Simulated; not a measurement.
## Run report: TiAl, single-point calculation

- system: TiAl (2 atoms in the cell)
- method: DFT, PBE, plane waves, PAW, no spin polarisation

The structure derives from an entry of the Crystallography Open Database. Some settings of this run were made unusual or wrong on purpose. Figures and captions count atoms from 1; the log counts them from 0 in places.

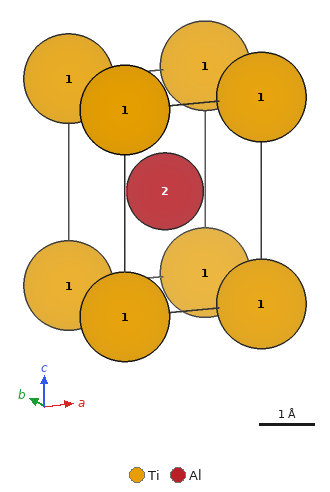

*The input geometry (spheres-only view of the cell of the calculation, seen slightly off an axis; atoms are numbered from 1 in the order of the input).*

Outcome

- outcome: converged
- space group (tolerance 0.01 Å): P4/mmm (123)
- electrons treated: 15
- free energy: −3041.2995 eV
- Fermi energy: 12.909 eV
- gap on the k-point mesh: none (metallic)
- pressure: 21.45 GPa
- largest force (length of the vector): under 0.001 eV/Å
- hardware: 1 thread of AMD EPYC (Zen 3), 32 GiB of memory available, shared host
- wall time: 0.62 s
- peak memory: 0.3 GiB

Diagnosis

A setting was made wrong on purpose: one k-point for a small cell (`kpoints.mp_grid.grid`). One point cannot sample the zone of a small cell. The program still converged; that alone doesn't make its numbers results for the intended system. Results are sensitive to the k-point mesh.

Input file
```yaml
crystal:
  lattice:
    - [2.6922733107, 0.0, 0.0]
    - [0.0, 2.6922733107, 0.0]
    - [0.0, 0.0, 3.8749991189]
  atoms:
    - { symbol: Ti, position: [0.0, 0.0, 0.0] }
    - { symbol: Al, position: [0.5, 0.5, 0.5] }
basis:
  ecutwfc: 420
kpoints:
  mp_grid: { grid: [1, 1, 1] }
hamiltonian:
  xc: pbe
scf:
  occupations: { method: fermi_dirac, width: 0.15 }
  max_iter: 100
output:
  forces: true
  eigenvalues: true
  stress: true
```

Launch command:
```bash
dft run input.yaml --threads 1 --pin off --max-ram 3072MiB --backend cpu --events-out ev --progress --plain --runs-dir out
```

What the program printed
```
Engine: dft, x86_64-unknown-linux-gnu
Pseudopotentials: kind: paw
Pseudopotential: Ti, paw, valence charge 12, recommended cutoff 420 eV (normal), Ti.paw
Pseudopotential: Al, paw, valence charge 3, recommended cutoff 420 eV (normal), Al.paw
Functional definition: PBE
  parameter kappa = 0.804
  parameter beta = 0.06672455060314922
  exchange = pbe_x(kappa = kappa, mu = beta*pi^2/3)
  correlation = pbe_c(beta = beta)
Crystal: 2 atoms, lattice volume = 28.087 Å³
Basis set: ecut = 420 eV, 545 PW (Γ), exchange–correlation on 36×36×54 points (8 copies of the dense FFT grid, shifted against one another)
Bands: 12, of which v1, the nominal top of the filled ones, is band 8 counted from 1 (7 counted from 0)
Symmetry: 16 space group operations
Space group: P4/mmm (ITA 123), of the structure as read, at distance tolerance 3.0e-5 Å
k-points: 1
Non-local potential: Ti, projectors of the file, l = 0: 3, l = 1: 2, l = 2: 3, l = 3: 1
Non-local potential: Al, projectors of the file, l = 0: 2, l = 1: 2, l = 2: 1
PAW form: soft (Blöchl's): semilocal exchange-correlation on the pseudo side does not see the compensation charge
PAW one-centre angular grid: Ti, 590 points (default); XC on 64 Gauss nodes
PAW one-centre angular grid: Al, 110 points (default); XC on 64 Gauss nodes
Initial density: superposition of atomic densities (neutral atoms: chi_scale 0, normalization atom), corrected by the library's trained network
Initial wavefunctions: pseudopotential atomic-orbital guess
Functional: x = pbe(κ = 0.804, μ = 0.2195149727645171), c = pbe(β = 0.06672455060314922)
SCF iter   1: F=—  HF=-3042.147994 eV  |F-HF|=—  |Δ(HF+E_count)|=         —  Δρ=1.13e-1  dr2=4.00e0  ethr=1.77e-3  ⟨swp⟩=5.0  Hψ=59  notcnv=0
preconditioner: auto → none  [insulator: Δε(μ)=2.637 eV  Ē_g=7.330 eV  σ=0.150 eV  W_gap=0.50  n_scr=6 (ndim 8)  ℏωp=18.5 eV  f_vac=0.000  D(μ)=3.35/eV (n_scr^D=44)  ε∞_Penn≈7.4]
SCF iter   2: F=—  HF=-3042.316324 eV  |F-HF|=—  |Δ(HF+E_count)|=   1.68e-1  Δρ=9.44e-2  dr2=3.46e0  ethr=1.77e-3  ⟨swp⟩=3.0  Hψ=33  notcnv=0
SCF iter   3: F=—  HF=-3041.305596 eV  |F-HF|=—  |Δ(HF+E_count)|=    1.01e0  Δρ=3.07e-2  dr2=9.53e-2  ethr=1.77e-3  ⟨swp⟩=4.0  Hψ=30  notcnv=0
SCF iter   4: F=—  HF=-3041.351216 eV  |F-HF|=—  |Δ(HF+E_count)|=   4.56e-2  Δρ=3.72e-2  dr2=5.14e-1  ethr=6.35e-4  ⟨swp⟩=3.0  Hψ=31  notcnv=0  recentre
SCF iter   5: F=—  HF=-3041.325330 eV  |F-HF|=—  |Δ(HF+E_count)|=   2.59e-2  Δρ=2.40e-2  dr2=2.25e-1  ethr=6.35e-4  ⟨swp⟩=3.0  Hψ=23  notcnv=0
SCF iter   6: F=—  HF=-3041.299413 eV  |F-HF|=—  |Δ(HF+E_count)|=   2.59e-2  Δρ=1.15e-3  dr2=4.22e-4  ethr=6.35e-4  ⟨swp⟩=2.0  Hψ=17  notcnv=0
SCF iter   7: F=—  HF=-3041.299401 eV  |F-HF|=—  |Δ(HF+E_count)|=   1.12e-5  Δρ=9.05e-4  dr2=2.86e-4  ethr=2.81e-6  ⟨swp⟩=3.0  Hψ=27  notcnv=0
SCF iter   8: F=—  HF=-3041.299373 eV  |F-HF|=—  |Δ(HF+E_count)|=   2.81e-5  Δρ=1.86e-4  dr2=6.69e-6  ethr=1.91e-6  ⟨swp⟩=1.0  Hψ=12  notcnv=0
SCF iter   9: F=—  HF=-3041.299478 eV  |F-HF|=—  |Δ(HF+E_count)|=   1.05e-4  Δρ=2.22e-4  dr2=1.92e-5  ethr=4.46e-8  ⟨swp⟩=3.0  Hψ=16  notcnv=0
SCF iter  10: F=—  HF=-3041.299477 eV  |F-HF|=—  |Δ(HF+E_count)|=   5.69e-7  Δρ=1.77e-4  dr2=1.22e-5  ethr=4.46e-8  ⟨swp⟩=1.0  Hψ=12  notcnv=0
SCF iter  11: F=—  HF=-3041.299476 eV  |F-HF|=—  |Δ(HF+E_count)|=   1.17e-6  Δρ=3.26e-5  dr2=3.98e-7  ethr=4.46e-8  ⟨swp⟩=1.0  Hψ=12  notcnv=0
SCF iter  12: F=-3041.299476 eV  HF=-3041.299476 eV  |F-HF|=1.42e-9  |Δ(HF+E_count)|=   2.17e-8  Δρ=3.11e-6  dr2=2.52e-9  ethr=6.67e-10  ⟨swp⟩=3.0  Hψ=32  notcnv=0
SCF 1 converged in 12 iterations: F = -3041.299476 eV  dr2 = 2.52e-9
  greatest PAW one-centre occupation: 0.999 electrons in one spin orbital (limit 2), on the Ti atom at site 0 (counted from 0), in its partial waves of l = 0
```

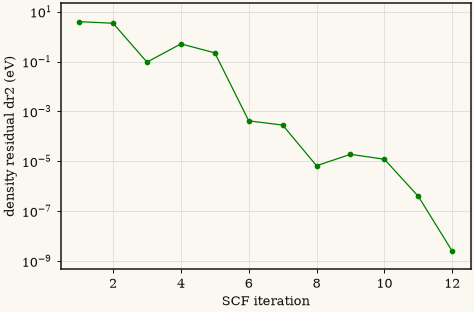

*Convergence of the self-consistent field: density residual dr2 against the SCF iteration.*

The residual falls unevenly and jumps up by a factor of two or more 2 times on the way down.

```
SCF converged after 12 iterations
Free energy (F): -3041.299476 eV
Harris-Foulkes:  -3041.299476 eV  (|F-HF|=1.42e-9)
Internal energy: -3040.964902 eV  (E = F + TS)
E sigma→0 (E₀):  -3041.132189 eV
Entropy (-TS):   -0.334574 eV (-167.287 meV/atom)
Fermi energy:    12.908527 eV
--- Per-component energies (eV) ---
  E_band       = -128.774410
  E_kinetic    = 300.669107
  E_local      = -1012.366902  (includes V_loc(G=0)·N_el)
  E_nonlocal   = 18.210104
  E_hartree    = 448.506834
  E_xc         = -141.314266
  E_vxc        = -156.202207  (∫ρ·V_xc dr)
  E_paw        = -1515.932268  (= ΣΔE_a)
  E_vpaw       = -176.099637  (= ΣTr[D̂ρ^β])
  E_aug_tail   = 0.000112  (compensation charges beyond the density's cutoff)
  E_ewald      = -1138.737625
  E_smearing   = -0.334574  (= −TS)
  E_closure    = -0.000000  (closes the sum)
  Σ components = -3041.299476   (vs F -3041.299476, Δ=0.00e0)
--- Forces (eV/Å), atoms counted from 1 ---
  atom   1  Ti    -0.00000000     0.00000000     0.00000000
  atom   2  Al    -0.00000000    -0.00000000     0.00000000
  max |Σ_I F_I| component: 3.34e-28 eV/Å
--- Stress (GPa, compression-positive) ---
      -39.869596       0.000000       0.000000
        0.000000     -39.869596       0.000000
        0.000000       0.000000     144.074645
  P = ⅓ Tr σ = 21.4452 GPa (214.452 kbar)
--- Band table (eV) ---
  k-point 0: bands = ["-42.4092", "-18.9370", "-18.2289", "-18.2289", "2.8002", "11.5072", "12.7064", "12.7769", "16.2712", "16.2712", "17.8730", "20.5626"]
```
